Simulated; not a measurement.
Consider Ga3Se.

```
Ga Se
1.0
     4.40843    0.00000    0.00000
     0.00000    4.40843    0.00000
     0.00000    0.00000    4.40843
Ga Se
3 1
Direct
  0.00000 0.50000 0.50000
  0.50000 0.00000 0.50000
  0.50000 0.50000 0.00000
  0.00000 0.00000 0.00000
```

Space group Pm-3m; a cell that goes back to a database of computed crystals (as listed there, or changed since), not necessarily the ambient phase; computed without spin polarisation.

These are results of DFT PBE, scalar-relativistic, plane waves, PAW, not measurements.

Question: Predict the valence pseudo-density and electron localisation function between the atoms.

Answer: Ga–Se (3.12 Å): the density is about 0.16 e/Å³ at the midpoint; the ELF is about 0.25 at the midpoint.

Question: Does the calculation give a band gap?

Answer: It is gapless in this calculation (a metal or semimetal).

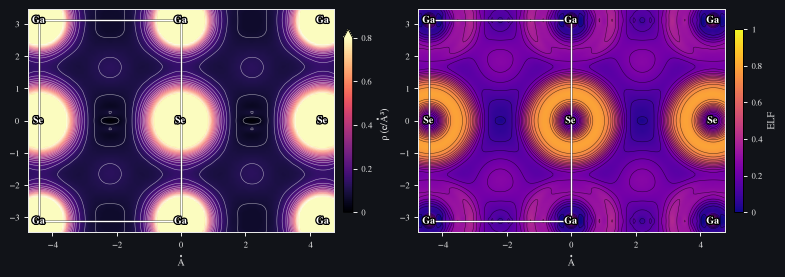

Computed valence pseudo-density and electron localisation function on the (101) plane of the conventional cell, in this order. 

Core electrons are frozen (PAW), and the valence fields are smoothed inside the atomic spheres.

Run time: the PBE single point behind this (4 atoms in its input) needed 3.5 s of wall time on 2 threads of virtual AMD Turin (Zen 5), with a peak memory of 0.44 GiB. Command: `dft run input.yaml --threads 2 --pin off --max-ram 5120MiB --backend cpu --events-out ev --progress --plain --runs-dir out`. The host was shared, so the time is rough. The program was a development build.
